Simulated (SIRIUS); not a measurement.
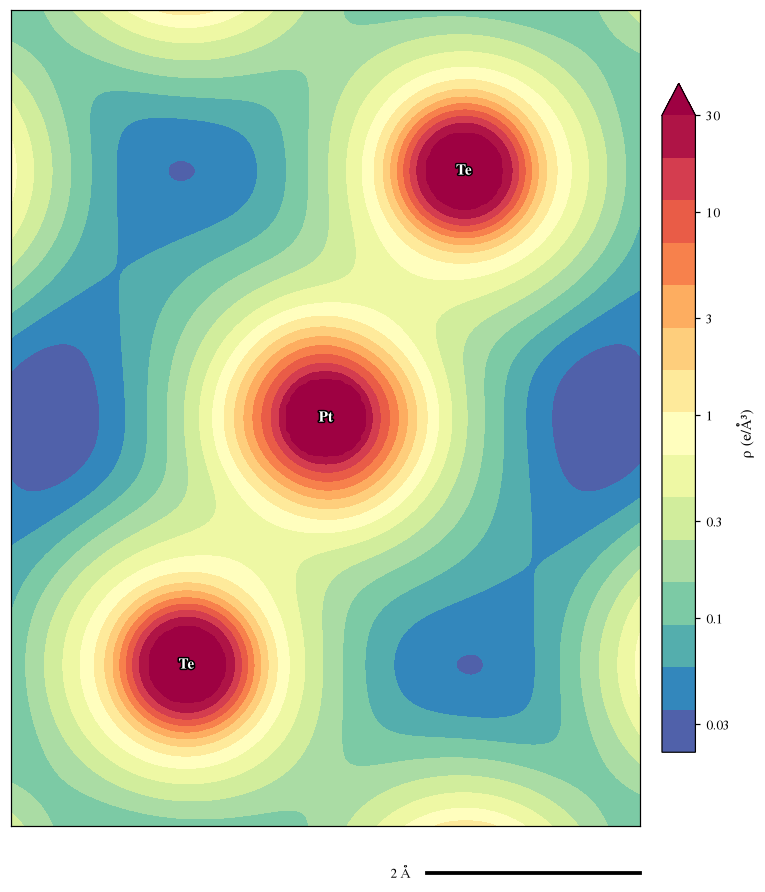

Figure. Te2Pt. Total electron density on the (110) plane of the conventional cell.

Space group P-3m1; not relaxed (largest force 0.8 eV/Å).

Method: SIRIUS, Kohn-Sham DFT of a periodic cell, WC, all-electron FP-LAPW.

The calculation treats all electrons.

### Interpret the plot.

Atoms in the plane: Pt and Te. Te–Pt (2.66 Å): ρ is about 0.51 e/Å³ halfway. Between the atoms the lowest density in this plane is 0.02 e/Å³.

The WC single point behind this (3 atoms in its input) took 3.6 min of wall time on one thread of Arm Neoverse V2. The host was shared with other jobs.
